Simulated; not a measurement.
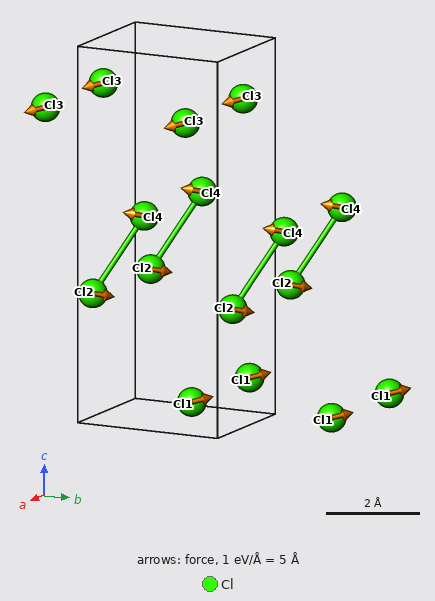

Starting geometry of solid Cl (set up in Cmce) with the computed forces as orange arrows. A ball-and-stick model of the cell of the calculation, repeated 2 × 2 × 1 with one cell outlined, seen slightly off an axis.

These are results of DFT PBE+D3(BJ), scalar-relativistic, plane waves, PAW, not measurements.

Input file:
```yaml
crystal:
  lattice:
    - [3.12, -2.24, 0.0]
    - [3.12, 2.24, 0.0]
    - [0.0, 0.0, 8.26]
  atoms:
    - { symbol: Cl, position: [0.13, 0.87, 0.1] }
    - { symbol: Cl, position: [0.63, 0.37, 0.4] }
    - { symbol: Cl, position: [0.87, 0.13, 0.9] }
    - { symbol: Cl, position: [0.37, 0.63, 0.6] }
basis:
  ecutwfc: 420
kpoints:
  mp_grid: { grid: [8, 8, 4] }
hamiltonian:
  xc: pbe
  dispersion: d3bj
scf:
  occupations: { method: gaussian, width: 0.02 }
output:
  forces: true
  stress: true
  eigenvalues: true
  write_density: true
  write_potential: true
  elf: true
  volumetric_format: npy
relax:
  adjacent_minimum: "off"
  f_tol: 0.005
  max_steps: 80
  cell: { stress_tol: 0.05 }
```

Launched with:
```bash
dft run input.yaml --threads 1 --pin off --max-ram 2560MiB --backend cpu --events-out ev --progress --plain --runs-dir out
```

Question: Is this structure relaxed? If not, where do the atoms go?

Answer: It isn't relaxed: the largest force vector, on Cl atoms, is 0.10 eV/Å. The final displacements follow the starting forces only in part (cosine between the two patterns 0.48). The energy falls by 54.4 meV per cell of the calculation in 7 accepted moves (10 points after the start). Largest force component: 0.1 eV/Å at the start, 0.0019 eV/Å at the end. Pressure: −0.51 GPa at the start and 0.00 GPa at the end. The line search rejected the trial steps at points 5, 8 of the run, counted from 0. The SCF was repeated once at an unchanged geometry on a basis and grid sized afresh for the cell, which shifted the energy by 0.1 meV per cell of the calculation at most. The largest moves relative to the cell, 0.075 Å, are those of Cl1, Cl2, Cl3 and Cl4. Cl4 goes along [1 −1 2]. The drawn cell changes as follows: a = b 3.841 → 3.873 Å (+0.8 %), c 8.260 → 8.092 Å (−2.0 %), γ 71.4° → 63.4°; the volume changes by −6.0 %. Near-neighbour distances that change, for instance: Cl1–Cl3 2.021 → 2.033 Å. The space group stays Cmce (No. 64). The run took 74 s on 1 thread of Intel(R) Xeon(R) Platinum 8259CL CPU @ 2.50GHz (Skylake/Cascade Lake) (shared host), peak memory 0.48 GiB.
